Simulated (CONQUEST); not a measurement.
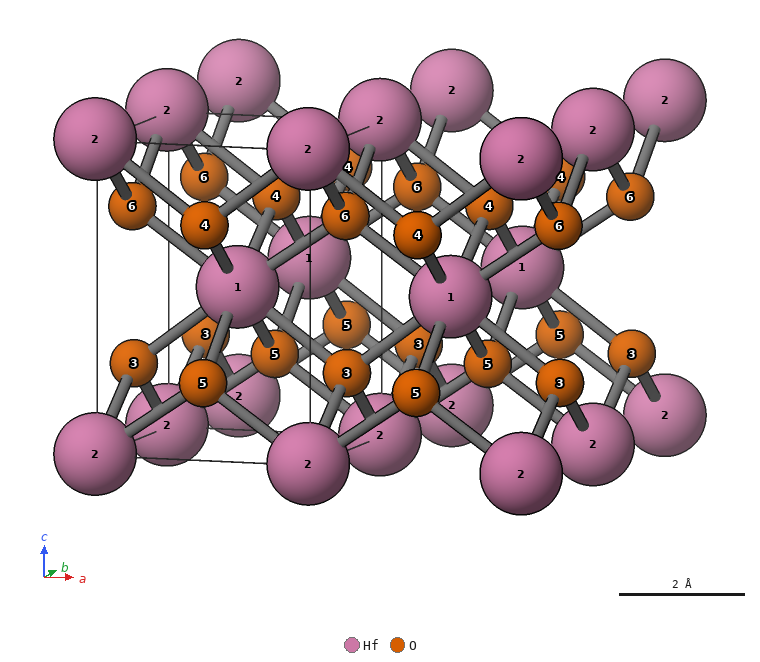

Fig. 1: The structure as given in the input (ball-and-stick view of the cell of the calculation, repeated 2 × 2 × 1, seen slightly off an axis; atoms are numbered from 1 in the order of the input). Near neighbours in the crystal (not all of them lie inside the picture): Hf has 8 O at 2.17 to 2.28 Å; O has 4 Hf at 2.17 to 2.28 Å.

# Converge calculation of HfO2

HfO2 (6 atoms in the cell), computed with Kohn-Sham DFT of a periodic cell, PBE, PseudoDojo NC PBE, no spin polarisation (CONQUEST 1.3).

The structure derives from an entry of the Crystallography Open Database. It belongs to a series of runs on one base structure; here: k_mesh = [5, 5, 4].

### Input file
```
IO.Title HfO2
IO.Coordinates coords.dat
IO.FractionalAtomicCoords T
IO.Iprint 2
IO.Iprint_init 1
General.NumberOfSpecies 2
General.PseudopotentialType hamann
AtomMove.TypeOfRun static
AtomMove.FullStress T
Grid.GridCutoff 150
DM.SolutionMethod diagon
Diag.MPMesh T
Diag.GammaCentred T
Diag.MPMeshX 5
Diag.MPMeshY 5
Diag.MPMeshZ 4
Diag.kT 0.00183747
minE.SCTolerance 1e-6
SC.MaxIters 100
IO.AtomChargeOutput T
%block ChemicalSpeciesLabel
1 178.490 Hf
2 16.000 O
%endblock
```

Machine: 1 thread of AMD EPYC (Zen 3), 24 GiB of memory available, shared host.

Run as:
```bash
OMP_NUM_THREADS=1 Conquest
```

### Log
```
Simulation cell dimensions:     6.8349 a0 x     6.8349 a0 x     9.6659 a0

      Atomic coordinates (a0)
         Atom         X         Y         Z  Species
            1    3.3467    3.4456    4.8803        1
            2    6.7642    0.0282    0.0474        1
            3    0.0330    3.4096    2.3932        2
            4    3.4504    6.8270    7.2261        2
            5    3.3876    0.0376    2.3739        2
            6    6.8050    3.4550    7.2068        2

         Monkhorst-Pack mesh:   5 x   5 x   4 gamma-centred
        This calculation includes non-local pseudopotentials,
         with a maximum core radius of      8.28664387

    Job title: HfO2
    Job to be run: static calculation

    Ground state search:
      Support functions represented with PAO basis
      1:1 PAO to SF mapping
      Non-spin-polarised electrons
      Solving for the K matrix using diagonalisation
      Using Fermi-Dirac smearing

    Integration grid size:     40 x   40 x   60

    Integration grid spacing:  0.171 a0 x 0.171 a0 x 0.161 a0

    Number of species:  2
    --------------------------------------------------------
    |   #  mass (au)  Charge (e)  SF Rad (a0)  NSF  Label  |
    --------------------------------------------------------
    |   1    178.490      12.000        8.544   19  Hf     |
    |   2     16.000       6.000        5.126   13  O      |
    --------------------------------------------------------
          SCF tolerance:                 0.00000100
          SCF iterations:               100

    The functional used will be GGA PBE96

           radial cut-off to be used is taken to be max PAO cut-off radius for this species:    8.286644

           greatest ang. mom. for making density from PAOs:  2

           radial cut-off to be used is taken to be max PAO cut-off radius for this species:    4.914330

           greatest ang. mom. for making density from PAOs:  2
    Minimum blocs/proc is     1500. Maximum blocs/proc is     1500
    set_atom_dens: In set_atomic_density, electrons :      48.000000000000
 matrix_size & matrix_size_padH =           90          90

    Screened ion int: energy:    -126.969449553948 Ha

    new_SC_potl: Starting.  Tolerance:  0.10000E-05

    PulayMixSC: Starting Pulay mixing, A_up =  0.500 A_dn =  0.500
    PulayMixSC: Spin non-polarised calculation.
          Harris-Foulkes Energy            :      -179.614477092563106 Ha
          (TS=0 as O(N) or entropic contribution is negligible)
          DFT Total Energy                 :      -178.844555251182669 Ha
          Total number of electrons        :        47.999999999999766
    PulayMixSC: Pulay iteration     1 residual:              0.86283E-02
          Harris-Foulkes Energy            :      -179.401682362464868 Ha
          (TS=0 as O(N) or entropic contribution is negligible)
          DFT Total Energy                 :      -179.179322459149375 Ha
          Total number of electrons        :        48.000006644509632
    PulayMixSC: Pulay iteration     2 residual:              0.59272E-02
          Harris-Foulkes Energy            :      -179.336976878798055 Ha
          (TS=0 as O(N) or entropic contribution is negligible)
          DFT Total Energy                 :      -179.335949138852754 Ha
          Total number of electrons        :        48.000008888407400
    PulayMixSC: Pulay iteration     3 residual:              0.11097E-02
          Harris-Foulkes Energy            :      -179.338229178883410 Ha
          (TS=0 as O(N) or entropic contribution is negligible)
          DFT Total Energy                 :      -179.332276925706992 Ha
          Total number of electrons        :        48.000015244141530
    PulayMixSC: Pulay iteration     4 residual:              0.69062E-03
          Harris-Foulkes Energy            :      -179.336417110828592 Ha
          (TS=0 as O(N) or entropic contribution is negligible)
          DFT Total Energy                 :      -179.336004305278834 Ha
          Total number of electrons        :        48.000014514957634
    PulayMixSC: Pulay iteration     5 residual:              0.17193E-03
          Harris-Foulkes Energy            :      -179.336266859951309 Ha
          (TS=0 as O(N) or entropic contribution is negligible)
          DFT Total Energy                 :      -179.336262465809000 Ha
          Total number of electrons        :        48.000014370072655
    PulayMixSC: Pulay iteration     6 residual:              0.18684E-04
          Harris-Foulkes Energy            :      -179.336265286673921 Ha
          (TS=0 as O(N) or entropic contribution is negligible)
          DFT Total Energy                 :      -179.336265213434331 Ha
          Total number of electrons        :        48.000014370943930
    PulayMixSC: Pulay iteration     7 residual:              0.33488E-05
          Harris-Foulkes Energy            :      -179.336265270541020 Ha
          (TS=0 as O(N) or entropic contribution is negligible)
          DFT Total Energy                 :      -179.336265263513212 Ha
          Total number of electrons        :        48.000014375022147
    PulayMixSC: Pulay iteration     8 residual:              0.15711E-05
          Harris-Foulkes Energy            :      -179.336265270770809 Ha
          (TS=0 as O(N) or entropic contribution is negligible)
          DFT Total Energy                 :      -179.336265270755888 Ha
          Total number of electrons        :        48.000014384578591
    PulayMixSC: Pulay iteration     9 residual:              0.15644E-06
    PulayMixSC: Reached SCF tolerance of  0.15644E-06 after      9 iterations
      | Number of electrons      =        48.000014
      |* band energy as 2Tr[K.H] =       -42.883707548421320 Ha
      |  screened ion-ion energy =      -126.969449553948280 Ha
      |  Ha correction           =        -1.238558456382371 Ha
      |  XC correction           =        -8.244552086236656 Ha
      |* Harris-Foulkes energy   =      -179.336265270770809 Ha
      |* DFT total energy        =      -179.336265270755888 Ha
      |  estimated accuracy      =        -0.000000000014921 Ha

    force: Forces on atoms (Ha/a0)
    force:  Atom   X              Y              Z
    force:     1   0.0030343725  -0.0010756267  -0.0034812419
    force:     2   0.0030343725  -0.0010756267  -0.0034812419
    force:     3  -0.0065883136   0.0046624911  -0.0000304426
    force:     4  -0.0065883136   0.0046624911  -0.0000304426
    force:     5   0.0031583454  -0.0034288187   0.0043412905
    force:     6   0.0031583454  -0.0034288187   0.0043412905

    force: Maximum force :        0.00658831(Ha/a0) on atom         4 in x direction
    force: Force Residual:        0.00653727 Ha/a0
    force: Total stress:         -0.66273306     0.06544922    -0.69917669 GPa
                             0.06544922     0.49269101    -0.69107876
                            -0.69917669    -0.69107876    -0.05921544
    force: Average pressure:      0.07641916 GPa

    force: Finished force
    get_E_and_F: Change in energy during last step of electronic optimisation: -0.22979E-09

    BIBLIOGRAPHY: Please consider citing the following references in the conquest.bib file

    CONQUEST:         Bowler2002pt, Miyazaki2004, Nakata2020
    Basis:            Bowler2019
    DM:               Bowler:2006xr
    Pseudopotentials: Hamann2013, Bowler2019
    XC functional:    Perdew1996
```

### File coords.dat
```
    6.8348581751     0.0000000000     0.0000000000
    0.0000000000     6.8348581751     0.0000000000
    0.0000000000     0.0000000000     9.6659491275
6
  0.4896580000   0.5041250000   0.5049010000 1 T T T
  0.9896580000   0.0041250000   0.0049010000 1 T T T
  0.0048290000   0.4988500000   0.2475870000 2 T T T
  0.5048290000   0.9988500000   0.7475870000 2 T T T
  0.4956320000   0.0055020000   0.2455890000 2 T T T
  0.9956320000   0.5055020000   0.7455890000 2 T T T
```

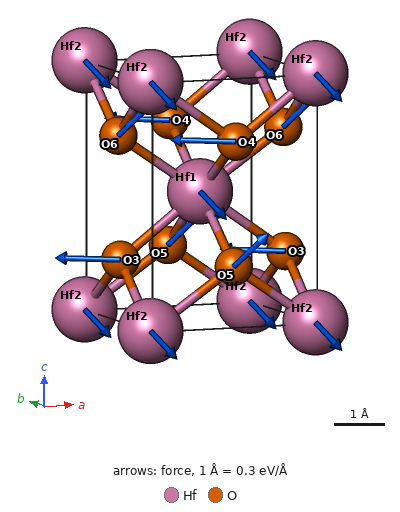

Fig. 2: Forces on the atoms as blue arrows (ball-and-stick view of the cell of the calculation, seen slightly off an axis; atoms are numbered from 1 in the order of the input). The largest act on O3, O4 (0.42 eV/Å); O5, O6 (0.33 eV/Å); Hf1, Hf2 (0.24 eV/Å). The geometry is not a stationary point of this energy.

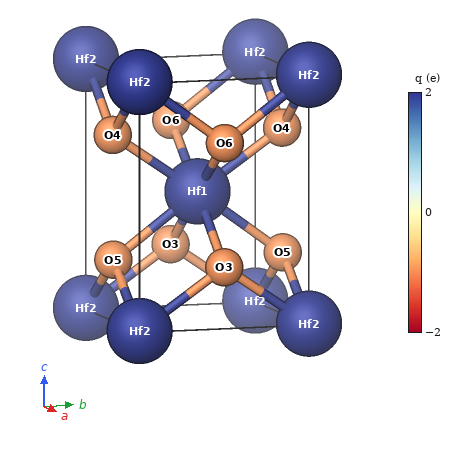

Fig. 3: Mulliken charges, as the colour of each atom (ball-and-stick view of the cell of the calculation, seen slightly off an axis; atoms are numbered from 1 in the order of the input). By element: Hf +1.95 and O −0.98 e.

### Summary

```csv
quantity,value
outcome,converged
space group (tolerance 0.01 Å),P1 (1)
electrons treated,48
free energy,−4879.9884 eV
Fermi energy of the self-consistent step,−4.449 eV
gap on the k-point mesh,3.58 eV
pressure,0.08 GPa
largest force (length of the vector),0.415 eV/Å
wall time,1.9 min
peak memory,1.1 GiB
```

### Notes

Spin–orbit coupling is left out, which matters for Hf.
